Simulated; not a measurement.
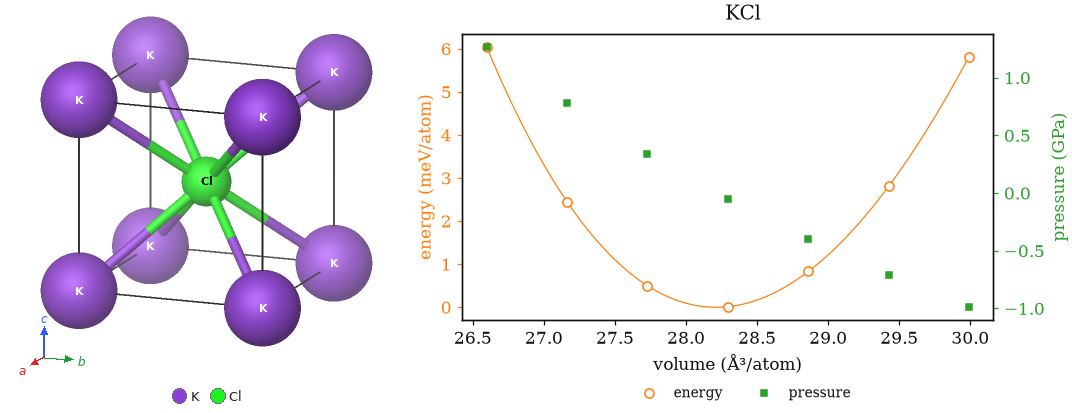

**Figure.** Energy and pressure against volume for KCl, space group Pm-3m (No. 221). The conventional cell is drawn beside the plot.

A third-order Birch–Murnaghan fit gives V0 = 28.21 Å³/atom, B0 = 18.7 GPa and B′ = 4.8. The energy is 6.05 meV/atom at volume 26.60 Å³/atom and 5.82 meV/atom at 29.99 Å³/atom; the lowest computed point is at volume 28.29 Å³/atom (0.01 meV/atom). The pressure falls from 1.27 GPa at volume 26.60 Å³/atom to −0.99 GPa at 29.99 Å³/atom, and changes sign near 28.22 Å³/atom.

Calculation: plane-wave DFT, no spin polarisation; energies at scaled volumes of the given cell, shape and fractions fixed, counted from the fit's minimum, third-order Birch-Murnaghan fit. Level: PBE.

| setting | value |
| --- | --- |
| k mesh | 7×7×7 |
| occupations | Fermi–Dirac |
| smearing width | 0.05 eV |
| potentials | built-in PAW |
| wave cutoff | 420 eV |
| density cutoff | 1680 eV |

Cell as given: a = 3.839 Å, b = 3.839 Å, c = 3.839 Å, α = 90.00°, β = 90.00°, γ = 90.00°; 2 atoms.

Timing: the PBE equation of state behind this (2 atoms in its input) took 4.5 s of wall time on 2 threads of Arm Neoverse V1. The host was shared, so the time is rough. The program was a development build.
